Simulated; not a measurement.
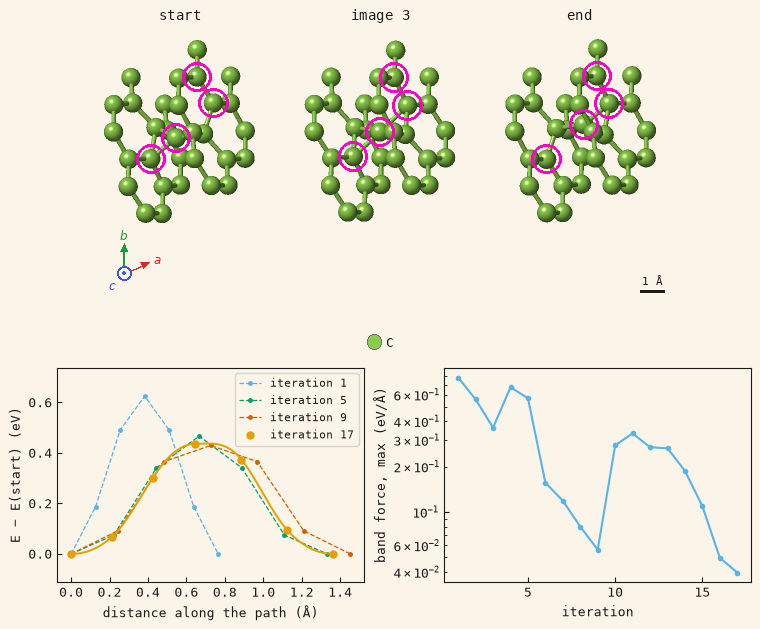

NEB run on a defect cell of composition C (33 atoms in the cell). Images are numbered from 0 (start) to 6 (end). The plot follows the band through its iterations. Style: ball-and-stick. Shown: the atoms within 3.9 Å of the middle of the path, along the c axis. The atoms that move most are ringed. Bonds to atoms that aren't drawn are left out.

Computed with DFT PBE+D3(BJ), scalar-relativistic, plane waves, PAW. Run with plane-wave cutoff 420 eV; k-point mesh 4 × 4 × 4; Gaussian smearing 0.1 eV; 5 movable images; climbing image.

### Judge this run.

The run is converged, with reservations. The band converged in 17 iterations. The largest component of the band force went from 0.78 to 0.04 eV/Å. The climbing image converged on the top of the path. Its curvatures weren't checked. The first iteration put the highest image at 0.62 eV. The two ends have the same energy, and the highest point, image 3, lies 0.44 eV above the start.

Limits of the set-up: the periodic images lie only 7.1 Å apart, so the values are limited by the cell's size.

The run took 37 min on 4 threads of Intel(R) Xeon(R) Platinum 8175M CPU @ 2.50GHz (Skylake/Cascade Lake) (shared host), peak memory 4.4 GiB.
